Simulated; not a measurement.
Input file:

```
crystal:
  lattice:
    - [7.6769841414, 0.0, -0.0915467702]
    - [0.0, 4.7965470808, 0.0]
    - [-4.9702658479, 0.0, 10.1686073568]
  atoms:
    - { symbol: Cu, position: [0.8227115676, 0.6652843482, 0.7522316453] }
    - { symbol: Cu, position: [0.1772884324, 0.1652843482, 0.7477683547] }
    - { symbol: Cu, position: [0.1772884324, 0.3347156518, 0.2477683547] }
    - { symbol: Cu, position: [0.8227115676, 0.8347156518, 0.2522316453] }
    - { symbol: Se, position: [0.7051531384, 0.5000410566, 0.3505356841] }
    - { symbol: Se, position: [0.2948468616, 4.10566e-05, 0.1494643159] }
    - { symbol: Se, position: [0.2948468616, 0.4999589434, 0.6494643159] }
    - { symbol: Se, position: [0.7051531384, 0.9999589434, 0.8505356841] }
    - { symbol: Se, position: [0.4231714116, 0.6723872211, 0.3460911323] }
    - { symbol: Se, position: [0.5768285884, 0.1723872211, 0.1539088677] }
    - { symbol: Se, position: [0.5768285884, 0.3276127789, 0.6539088677] }
    - { symbol: Se, position: [0.4231714116, 0.8276127789, 0.8460911323] }
    - { symbol: Cl, position: [0.0943216303, 0.4167542099, 0.8871423652] }
    - { symbol: Cl, position: [0.9056783697, 0.9167542099, 0.6128576348] }
    - { symbol: Cl, position: [0.9056783697, 0.5832457901, 0.1128576348] }
    - { symbol: Cl, position: [0.0943216303, 0.0832457901, 0.3871423652] }
kpoints:
  mp_grid: { grid: [4, 6, 4] }
  band_path:
    path:
      - [0.0, 0.0, 0.0]
      - [-2.330492125087e-36, 0.5, 1.767474143844e-18]
      - [-4.428890517399e-20, 0.5, 0.5]
      - [-4.428890517399e-20, -4.247127681328e-36, 0.5]
      - [0.0, 0.0, 0.0]
      - [-0.5, 6.038927629922e-21, 0.5]
      - [-0.5, 0.5, 0.5]
      - [-2.330492125087e-36, 0.5, 1.767474143844e-18]
      - [-0.5, 0.5, 1.648442362215e-16]
      - [-0.5, 6.038927629922e-21, 1.648442362215e-16]
      - [0.0, 0.0, 0.0]
    npoints: 10
hamiltonian:
  xc: pbe
scf:
  occupations: { method: fermi_dirac, width: 0.02 }
  n_extra_bands: 8
output:
  forces: true
  stress: true
  eigenvalues: true
  write_density: true
  write_potential: true
  elf: true
  volumetric_format: npy
```

Below, planes, directions and counts refer to the conventional cell (a = 7.68 Å, b = 4.80 Å, c = 11.32 Å, α = 90.00°, β = 116.73°, γ = 90.00°).

Space group P2₁/c; a cell that goes back to a database of computed crystals (as listed there, or changed since), not necessarily the ambient phase; started from the database structure prototype, which need not be the ambient phase; computed pressure about 3 GPa in this cell; computed without spin polarisation.

Computed with DFT, PBE, plane waves, PAW.

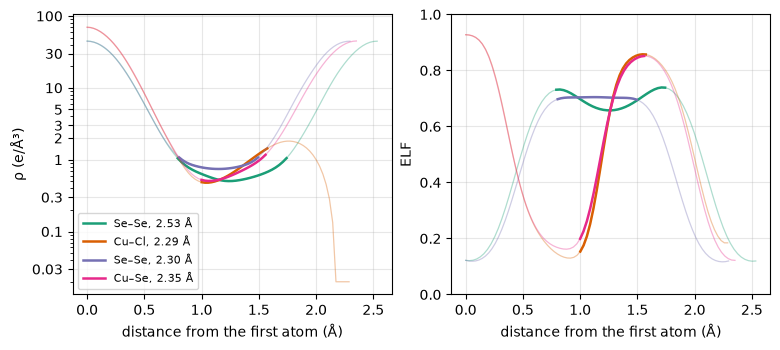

CuSe$_{2}$Cl. Valence pseudo-density and electron localisation function along straight lines between neighbouring atoms. Thin, pale parts lie inside the atomic spheres.

In a PAW calculation such maps are meaningful between the atoms, not at the nuclei.

Q: What can be read from the curves?

A: Se–Se (2.53 Å): ρ is about 0.51 e/Å³ halfway; the ELF peaks at about 0.75 between the atoms.
Cu–Cl (2.29 Å): ρ at the midpoint is about 0.52 e/Å³; the ELF peaks at about 0.85 in the valence shell of Cl, 0.7 Å from its nucleus, and is about 0.35 at the midpoint.
Se–Se (2.30 Å): ρ is about 0.74 e/Å³ halfway; the ELF peaks at about 0.70 between the atoms.
Cu–Se (2.35 Å): ρ at the midpoint is about 0.54 e/Å³; the ELF is about 0.50 at the midpoint.

Cost: the PBE band structure behind this (16 atoms in its input) needed 7.9 s on one NVIDIA H100 GPU, with 2 threads of AMD EPYC 7R13 (Zen 3). The host was shared with other jobs. The program was a development build.
